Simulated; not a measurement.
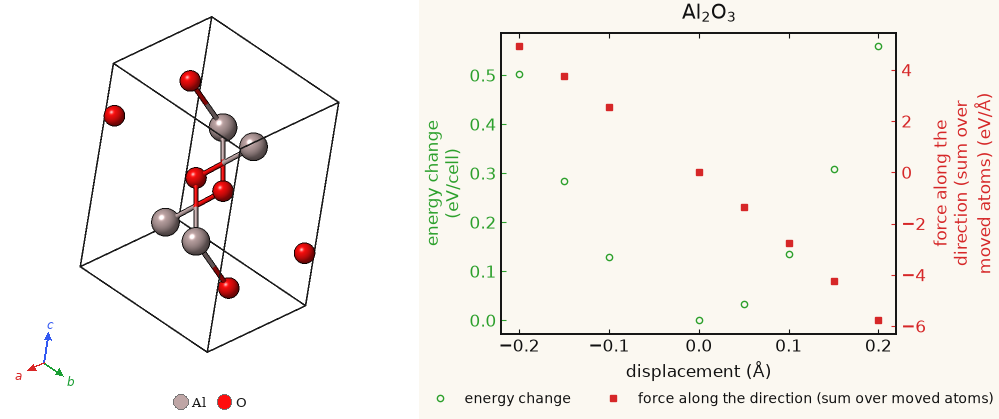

The figure shows the energy change and force along the direction (sum over moved atoms) against displacement for Al₂O₃, space group C2/c (No. 15). The cell is drawn beside the plot.

Structure:
```
CELL_PARAMETERS angstrom
4.37057 -2.85256 0.02610
4.37057 2.85256 0.02610
-2.13008 0.00000 4.62357
ATOMIC_POSITIONS crystal
Al 0.07432 0.25601 0.57968
Al 0.92568 0.74399 0.42032
Al 0.25601 0.07432 0.07968
Al 0.74399 0.92568 0.92032
O 0.17657 0.39530 0.34926
O 0.04134 0.95866 0.25000
O 0.60470 0.82343 0.15074
O 0.82343 0.60470 0.65074
O 0.95866 0.04134 0.75000
O 0.39530 0.17657 0.84926
```

How it was computed, with an electronic-structure code: one atom of a crystal moved along a line, all else fixed, by plane-wave density functional theory with PAW datasets, free energies less that of the undisturbed cell; scalar-relativistic. Level: r2SCAN, no spin polarisation.

wave cutoff 500 eV; k mesh 6×6×6; occupations Gaussian; smearing width 0.05 eV; k shift (0, 0, 0) (mesh steps); start relaxed; moved atom 5; direction (−0.5135, 0.6486, 0.5619) (Cartesian unit vector).

### Is the starting structure at a minimum along this coordinate?

Yes: the energy rises on both sides of the starting structure, which is therefore a minimum along this path.

### What does the force along the direction (sum over moved atoms) do across the range?

It falls from 4.9 eV/Å at displacement −0.20 Å to −5.8 eV/Å at 0.20 Å, and changes sign near 0.00 Å.

### What does the calculation give for the harmonic force constant k (E = k x²/2 near the start)?

26.3 eV/Å².

Cost: 8 of the runs behind this (r2SCAN single point; inputs of 10 atoms) took 20 to 51 s of wall time each (median 45 s), on 2 threads of Intel Xeon Platinum 8488C (Sapphire Rapids). Launch command: `dft run input.yaml --threads 2 --pin off --max-ram 5120MiB --backend cpu --events-out ev --progress --plain --runs-dir out`. The hosts were shared, so the times are rough. The program was a development build.
